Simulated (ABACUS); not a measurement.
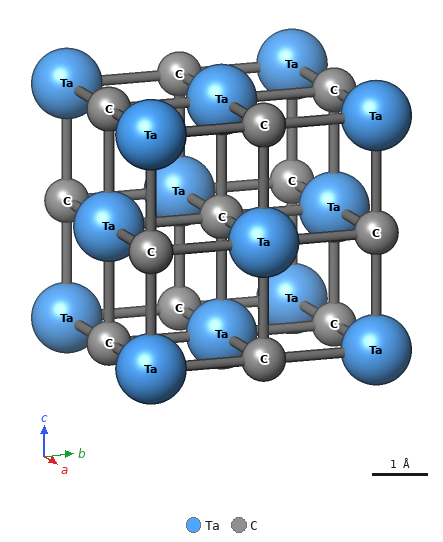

The structure as given in the input (ball-and-stick view of the cell 4 times as large as that of the calculation, set on its symmetry axes, seen slightly off an axis). Near neighbours in the crystal (not all of them lie inside the picture): Ta has 6 C at 2.22 Å; C has 6 Ta at 2.22 Å.

## Geometry relaxation, with input and output: TaC (part 1 of 2)

System: TaC (2 atoms in the cell).
Method: Kohn-Sham DFT of a periodic cell, PBE, PseudoDojo NC SR 0.4.1 PBE standard, no spin polarisation (ABACUS 3.10.1).

The structure derives from an entry of the Crystallography Open Database.

**The program's output**
```
ABACUS v3.10.1

               Atomic-orbital Based Ab-initio Computation at UStc

 ------------------------------------------------------------------------------------

 READING GENERAL INFORMATION
                           global_out_dir = OUT.TaC/
                           global_in_card = INPUT
                               pseudo_dir = ./
                              orbital_dir = ./
                                    DSIZE = 4
                                    GSIZE = 1

 READING UNITCELL INFORMATION
                                    ntype = 2
                  lattice constant (Bohr) = 1.88973
              lattice constant (Angstrom) = 1

 READING ATOM TYPE 1
                               atom label = Ta
                      L=0, number of zeta = 2
                      L=1, number of zeta = 1
                      L=2, number of zeta = 1
             number of atom for this type = 1

 READING ATOM TYPE 2
                               atom label = C
                      L=0, number of zeta = 1
                      L=1, number of zeta = 1
             number of atom for this type = 1

                        TOTAL ATOM NUMBER = 2
DIRECT COORDINATES
    atom                   x                   y                   z     mag                  vx                  vy                  vz
taud_Ta1            0.0000000000        0.0000000000        0.0000000000  0.0000        0.0000000000        0.0000000000        0.0000000000
taud_C1            0.5000000000        0.5000000000        0.5000000000  0.0000        0.0000000000        0.0000000000        0.0000000000

                          Volume (Bohr^3) = 150.911
                             Volume (A^3) = 22.3627

 Lattice vectors: (Cartesian coordinate: in unit of a_0)
                   +0            +2.23614            +2.23614
             +2.23614                  +0            +2.23614
             +2.23614            +2.23614                  +0
 Reciprocal vectors: (Cartesian coordinate: in unit of 2 pi/a_0)
              -0.2236             +0.2236             +0.2236
              +0.2236             -0.2236             +0.2236
              +0.2236             +0.2236             -0.2236
 The esolver type has been set to : ksdft_lcao

                PAO radial cut off (Bohr) = 10

 Read in pseudopotential file is Ta.upf
                     pseudopotential type = NC
          exchange-correlation functional = PBE
                 nonlocal core correction = 1
                        valence electrons = 13
                                     lmax = 3
                           number of zeta = 4
                     number of projectors = 8
                           L of projector = 0
                           L of projector = 0
                           L of projector = 1
                           L of projector = 1
                           L of projector = 2
                           L of projector = 2
                           L of projector = 3
                           L of projector = 3
                PAO radial cut off (Bohr) = 10

 Read in pseudopotential file is C.upf
                     pseudopotential type = NC
          exchange-correlation functional = PBE
                 nonlocal core correction = 1
                        valence electrons = 4
                                     lmax = 1
                           number of zeta = 2
                     number of projectors = 4
                           L of projector = 0
                           L of projector = 0
                           L of projector = 1
                           L of projector = 1
     initial pseudo atomic orbital number = 14

 SETUP THE ELECTRONS NUMBER
            electron number of element Ta = 13
      total electron number of element Ta = 13
             electron number of element C = 4
       total electron number of element C = 4
            AUTOSET number of electrons:  = 17
                           occupied bands = 9
                                   NLOCAL = 14
                                   NBANDS = 13
                                   NBANDS = 13
                                   NLOCAL = 14

%%%%%%%%%%%%%%%%%%%%%%%%%%%%%%%%%%%%%%%%%%%%%%%%%%%%%%%%%%%%%%%%%%%%%%%%%%%%%%%%%%%%%%%%%%%%%%%%%%%%%%%%%%
 Warning: the number of valence electrons in pseudopotential > 5 for Ta: [Xe] 4f14 5d3 6s2
 Pseudopotentials with additional electrons can yield (more) accurate outcomes, but may be less efficient.
 If you're confident that your chosen pseudopotential is appropriate, you can safely ignore this warning.
%%%%%%%%%%%%%%%%%%%%%%%%%%%%%%%%%%%%%%%%%%%%%%%%%%%%%%%%%%%%%%%%%%%%%%%%%%%%%%%%%%%%%%%%%%%%%%%%%%%%%%%%%%

 SETUP THE PLANE WAVE BASIS
 energy cutoff for charge/potential (unit:Ry) = 400
            fft grid for charge/potential = [ 40, 40, 40 ]
                        fft grid division = [ 5, 5, 5 ]
        big fft grid for charge/potential = [ 8, 8, 8 ]
                                     nbxx = 128
                                     nrxx = 16000

 SETUP PLANE WAVES FOR CHARGE/POTENTIAL
                    number of plane waves = 20275
                         number of sticks = 979

 PARALLEL PW FOR CHARGE/POTENTIAL
     PROC   COLUMNS(POT)             PW
        1            245           5068
        2            245           5069
        3            245           5069
        4            244           5069
 --------------- sum -------------------
        4            979          20275
                            number of |g| = 243
                                  max |g| = 36.1478
                                  min |g| = 0.149991

----------- Double Check Mixing Parameters Begin ------------
mixing_type: broyden
mixing_beta: 0.7
mixing_gg0: 1
mixing_gg0_min: 0.1
mixing_ndim: 8
----------- Double Check Mixing Parameters End ------------

 LATTICE VECTORS: (CARTESIAN COORDINATE: IN UNIT OF A0)
                   +0            +2.23614            +2.23614
             +2.23614                  +0            +2.23614
             +2.23614            +2.23614                  +0
                       right hand lattice = 1
                                   NORM_A = 3.16237
                                   NORM_B = 3.16237
                                   NORM_C = 3.16237
                           ALPHA (DEGREE) = 60
                           BETA  (DEGREE) = 60
                           GAMMA (DEGREE) = 60

 The lattice vectors have been changed (STRU_SIMPLE.cif)

(for optimal symmetric configuration:)
                             BRAVAIS TYPE = 3
                     BRAVAIS LATTICE NAME = 03. Cubic F (face-centered)
                                    ibrav = 3
                                    IBRAV = 3
                                  BRAVAIS = FACE CENTERED CUBIC
                       LATTICE CONSTANT A = 4.47227
Original cell was already a primitive cell.
                        ROTATION MATRICES = 48
              PURE POINT GROUP OPERATIONS = 48
                   SPACE GROUP OPERATIONS = 48
                              POINT GROUP = O_h
               POINT GROUP IN SPACE GROUP = O_h

 SETUP K-POINTS
                                    nspin = 1
                   Input type of k points = Monkhorst-Pack(Gamma)
                                   nkstot = 729
                       right hand lattice = 1
(for reciprocal lattice: )
                             BRAVAIS TYPE = 2
                     BRAVAIS LATTICE NAME = 02. Cubic I (body-centered)
                                    ibrav = 2
                       right hand lattice = 1
(for k-lattice: )
                             BRAVAIS TYPE = 2
                     BRAVAIS LATTICE NAME = 02. Cubic I (body-centered)
                                    ibrav = 2
                       right hand lattice = 1
                        ROTATION MATRICES = 48
                               nkstot_ibz = 35
K-POINTS REDUCTION ACCORDING TO SYMMETRY
     IBZ    DIRECT_X    DIRECT_Y    DIRECT_Z  WEIGHT  ibz2bz
       1  0.00000000  0.00000000  0.00000000  0.0014       0
       2  0.11111111  0.11111111  0.11111111  0.0110       1
       3  0.22222222  0.22222222  0.22222222  0.0110       2
       4  0.33333333  0.33333333  0.33333333  0.0110       3
       5  0.44444444  0.44444444  0.44444444  0.0110       4
       6  0.11111111  0.11111111  0.00000000  0.0082      10
       7  0.22222222  0.22222222  0.11111111  0.0329      11
       8  0.33333333  0.33333333  0.22222222  0.0329      12
       9  0.44444444  0.44444444  0.33333333  0.0329      13
      10 -0.44444444  0.44444444  0.44444444  0.0329      14
      11  0.44444444  0.33333333  0.33333333  0.0329      15
      12  0.22222222  0.22222222  0.33333333  0.0329      16
      13  0.22222222  0.11111111  0.11111111  0.0165      17
      14  0.22222222  0.22222222  0.00000000  0.0082      20
      15  0.33333333  0.11111111  0.33333333  0.0329      21
      16  0.44444444  0.44444444  0.22222222  0.0329      22
      17 -0.33333333  0.44444444  0.44444444  0.0329      23
      18 -0.44444444  0.33333333  0.33333333  0.0329      24
      19  0.44444444  0.22222222  0.22222222  0.0165      25
      20  0.33333333  0.33333333  0.00000000  0.0082      30
      21  0.44444444  0.44444444  0.11111111  0.0329      31
      22 -0.22222222  0.44444444  0.44444444  0.0329      32
      23 -0.33333333  0.33333333  0.33333333  0.0165      33
      24  0.44444444  0.44444444  0.00000000  0.0082      40
      25 -0.11111111  0.44444444  0.44444444  0.0165      41
      26  0.33333333  0.11111111  0.22222222  0.0329     102
      27  0.44444444  0.33333333  0.22222222  0.0658     103
      28 -0.44444444  0.44444444  0.33333333  0.0658     104
      29  0.44444444  0.33333333  0.11111111  0.0329     112
      30 -0.44444444  0.44444444  0.22222222  0.0658     113
[... 5 further k points ...]

                               nkstot now = 35
[... K-POINTS DIRECT COORDINATES: 35 rows ...]

           k-point number in this process = 35
       minimum distributed K point number = 35
[... stars of the k points ...]

[... K-POINTS CARTESIAN COORDINATES: 35 rows ...]

[... K-POINTS DIRECT COORDINATES: 35 rows ...]

 SETUP PLANE WAVES FOR WAVE FUNCTIONS
     energy cutoff for wavefunc (unit:Ry) = 100
              fft grid for wave functions = [ 40, 40, 40 ]
                    number of plane waves = 3479
                         number of sticks = 301

 PARALLEL PW FOR WAVE FUNCTIONS
     PROC   COLUMNS(POT)             PW
        1             75            869
        2             75            869
        3             75            869
        4             76            872
 --------------- sum -------------------
        4            301           3479

 SET NONLOCAL PSEUDOPOTENTIAL PROJECTORS
 SET NONLOCAL PSEUDOPOTENTIAL PROJECTORS
 max number of nonlocal projetors among all species is 8

 -------------------------------------------
 SELF-CONSISTENT
 -------------------------------------------

 SETUP SEARCHING RADIUS FOR PROGRAM TO SEARCH ADJACENT ATOMS
                  longest orb rcut (Bohr) = 7
   longest nonlocal projector rcut (Bohr) = 2.3
                     search radius (Bohr) = 18.6
              searching radius is (Bohr)) = 18.6
         searching radius unit is (Bohr)) = 1.89
                         PeriodicBoundary = 1
                        Radius(unit:lat0) = 9.84
                                   glayer = [ 5, 5, 5 ]
                             glayer_minus = [ 4, 4, 4 ]

Find the coordinate range of the input atom(unit:lat0).
                                  min_tau = [ -17.9, -17.9, -17.9 ]
                                  max_tau = [ 20.1, 20.1, 20.1 ]
                                BoxNumber = [ 9, 9, 9 ]

 SETUP EXTENDED REAL SPACE GRID FOR GRID INTEGRATION
                          real space grid = [ 40, 40, 40 ]
                 big cell numbers in grid = [ 8, 8, 8 ]
             meshcell numbers in big cell = [ 5, 5, 5 ]
                        extended fft grid = [ 12, 12, 12 ]
                dimension of extened grid = [ 33, 33, 33 ]
                            UnitCellTotal = 125
              Atom number in sub-FFT-grid = 2
    Local orbitals number in sub-FFT-grid = 14
                                ParaV.nnr = 4417
                                 init_chg = atomic

 LCAO ALGORITHM --------------- ION=   1  ELEC=   1--------------------------------

 Density error is 0.145698665426
----------------------------------------------------------
     Energy           Rydberg                 eV
----------------------------------------------------------
 E_KohnSham     -141.9880190374      -1931.8461066409
 E_Harris       -143.6436834529      -1954.3725766682
 E_Fermi        1.4826747552         20.1728249520
----------------------------------------------------------

 LCAO ALGORITHM --------------- ION=   1  ELEC=   2--------------------------------

 Density error is 0.120471404011
----------------------------------------------------------
     Energy           Rydberg                 eV
----------------------------------------------------------
 E_KohnSham     -142.1377719849      -1933.8836000192
 E_Harris       -140.7604509548      -1915.1441860352
 E_Fermi        1.4768042969         20.0929532694
----------------------------------------------------------

 LCAO ALGORITHM --------------- ION=   1  ELEC=   3--------------------------------

 Density error is 0.0117993908266
----------------------------------------------------------
     Energy           Rydberg                 eV
----------------------------------------------------------
 E_KohnSham     -142.2386582949      -1935.2562286857
 E_Harris       -142.3438591959      -1936.6875603744
 E_Fermi        1.4830092158         20.1773755215
----------------------------------------------------------

 LCAO ALGORITHM --------------- ION=   1  ELEC=   4--------------------------------

 Density error is 0.00338446525393
----------------------------------------------------------
     Energy           Rydberg                 eV
----------------------------------------------------------
 E_KohnSham     -142.2392131297      -1935.2637776004
 E_Harris       -142.1979844887      -1934.7028331624
 E_Fermi        1.4829180254         20.1761348129
----------------------------------------------------------

 LCAO ALGORITHM --------------- ION=   1  ELEC=   5--------------------------------

 Density error is 0.00052124984305
----------------------------------------------------------
     Energy           Rydberg                 eV
----------------------------------------------------------
 E_KohnSham     -142.2393016642      -1935.2649821739
 E_Harris       -142.2448179756      -1935.3400354412
 E_Fermi        1.4827417775         20.1737368370
----------------------------------------------------------

 LCAO ALGORITHM --------------- ION=   1  ELEC=   6--------------------------------

 Density error is 2.43597956162e-05
----------------------------------------------------------
     Energy           Rydberg                 eV
----------------------------------------------------------
 E_KohnSham     -142.2393030722      -1935.2650013312
 E_Harris       -142.2392044181      -1935.2636590724
 E_Fermi        1.4827717442         20.1741445550
----------------------------------------------------------

 LCAO ALGORITHM --------------- ION=   1  ELEC=   7--------------------------------

 Density error is 2.88256860224e-06
----------------------------------------------------------
     Energy           Rydberg                 eV
----------------------------------------------------------
 E_KohnSham     -142.2393030743      -1935.2650013599
 E_Harris       -142.2392655073      -1935.2644902337
 E_Fermi        1.4827851158         20.1743264839
----------------------------------------------------------

 LCAO ALGORITHM --------------- ION=   1  ELEC=   8--------------------------------

 Density error is 5.07798955885e-08
----------------------------------------------------------
     Energy           Rydberg                 eV
----------------------------------------------------------
 E_KohnSham     -142.2393030743      -1935.2650013595
 E_KS(sigma->0) -142.2388049646      -1935.2582242294
 E_Harris       -142.2393031717      -1935.2650026845
 E_band         -4.7260494063        -64.3012009548
 E_one_elec     -9.3806644182        -127.6304871137
 E_Hartree      14.9813790800        203.8321193864
 E_xc           -34.0667580327       -463.5020216321
 E_Ewald        -113.7722634840      -1547.9510577397
 E_entropy(-TS) -0.0009962194        -0.0135542603
 E_descf        0.0000000000         0.0000000000
 E_exx          0.0000000000         0.0000000000
 E_Fermi        1.4827852091         20.1743277542
----------------------------------------------------------

 charge density convergence is achieved
 final etot is -1935.2650014 eV
 EFERMI = 20.174327754 eV

 STATE ENERGY(eV) AND OCCUPATIONS    NSPIN == 1
 1/35 kpoint (Cartesian) = 0.0000 0.0000 0.0000 (653 pws)
       1       -48.7422     0.00274348
       2       -15.0492     0.00274348
       3       -15.0492     0.00274348
       4       -15.0492     0.00274348
       5        5.18263     0.00274348
       6        18.6155     0.00274348
       7        18.6155     0.00274348
       8        18.6155     0.00274348
       9        20.0809     0.00237684
      10        20.0809     0.00237684
      11        20.0809     0.00237684
      12        20.7181    5.18850e-08
      13        20.7181    5.18850e-08

 2/35 kpoint (Cartesian) = 0.024844 0.024844 0.024844 (638 pws)
       1       -48.7370      0.0219479
       2       -15.1359      0.0219479
       3       -15.0573      0.0219479
       4       -15.0573      0.0219479
       5        5.52270      0.0219479
       6        17.3310      0.0219479
       7        17.8258      0.0219479
       8        17.8258      0.0219479
       9        19.2924      0.0219479
      10        19.2924      0.0219479
      11        20.6948    6.61931e-07
      12        23.0860    1.12384e-27
      13        23.0860    1.12384e-27

 3/35 kpoint (Cartesian) = 0.049689 0.049689 0.049689 (636 pws)
       1       -48.7237      0.0219479
       2       -15.3495      0.0219479
       3       -15.0774      0.0219479
       4       -15.0774      0.0219479
       5        6.47371      0.0219479
       6        15.2954      0.0219479
       7        16.2115      0.0219479
       8        16.2115      0.0219479
       9        20.1681      0.0116616
      10        20.1681      0.0116616
      11        21.4162    3.58411e-13
      12        25.9527    1.41609e-52
      13        25.9527    1.41609e-52

 4/35 kpoint (Cartesian) = 0.074533 0.074533 0.074533 (630 pws)
       1       -48.7085      0.0219479
       2       -15.5822      0.0219479
       3       -15.0998      0.0219479
       4       -15.0998      0.0219479
       5        7.87636      0.0219479
       6        13.3361      0.0219479
       7        15.0978      0.0219479
       8        15.0978      0.0219479
       9        21.4567    1.59391e-13
      10        21.4567    1.59391e-13
      11        22.3870    1.32565e-21
      12        28.4932    1.21493e-74
      13        28.4932    1.21493e-74

 5/35 kpoint (Cartesian) = 0.099378 0.099378 0.099378 (632 pws)
       1       -48.6987      0.0219479
       2       -15.7274      0.0219479
       3       -15.1139      0.0219479
       4       -15.1139      0.0219479
       5        9.50078      0.0219479
       6        11.6263      0.0219479
       7        14.5420      0.0219479
       8        14.5420      0.0219479
       9        22.4686    2.59391e-22
      10        22.4686    2.59391e-22
      11        23.4914    3.38308e-31
      12        30.0500    3.64979e-88
      13        30.0500    3.64979e-88

 6/35 kpoint (Cartesian) = 0.0000 0.0000 0.049689 (637 pws)
       1       -48.7352      0.0164609
       2       -15.1283      0.0164609
       3       -15.0782      0.0164609
       4       -15.0782      0.0164609
       5        5.62303      0.0164609
       6        16.7564      0.0164609
       7        18.0055      0.0164609
       8        18.0055      0.0164609
       9        18.0974      0.0164609
      10        20.9241    5.05611e-09
      11        21.3208    1.81414e-12
      12        21.3208    1.81414e-12
      13        24.0843    1.79667e-36

[... levels at 29 further k points ...]

 correction force for each atom along direction 1 is -4.65189e-15
 correction force for each atom along direction 2 is 1.29241e-15
 correction force for each atom along direction 3 is -1.16576e-15
------------------------------------------------------------------------------------------
 TOTAL-FORCE (eV/Angstrom)
------------------------------------------------------------------------------------------
                       Ta1         0.0000000000         0.0000000000         0.0000000000
                        C1         0.0000000000         0.0000000000         0.0000000000
------------------------------------------------------------------------------------------

----------------------------------------------------------------
 TOTAL-STRESS (KBAR)
----------------------------------------------------------------
         0.6419164526        -0.0000000000        -0.0000000000
         0.0000000000         0.6419164526         0.0000000000
        -0.0000000000        -0.0000000000         0.6419164526
----------------------------------------------------------------
 TOTAL-PRESSURE: 0.641916 KBAR

 --------------------------------------------
 !FINAL_ETOT_IS -1935.2650013595000473 eV
 --------------------------------------------
```

**File opt.log**
```
       Step          Energy          fmax
LBFGS:    0    -1935.256799        0.463784
LBFGS:    1    -1935.263423        0.203026
LBFGS:    2    -1935.265001        0.004480
```

Cost: the PBE cell relaxation behind this (2 atoms in its input) needed 3.4 s of wall time on 4 MPI ranks of AMD EPYC 9R45 (Zen 5). The host was shared, so the time is rough.
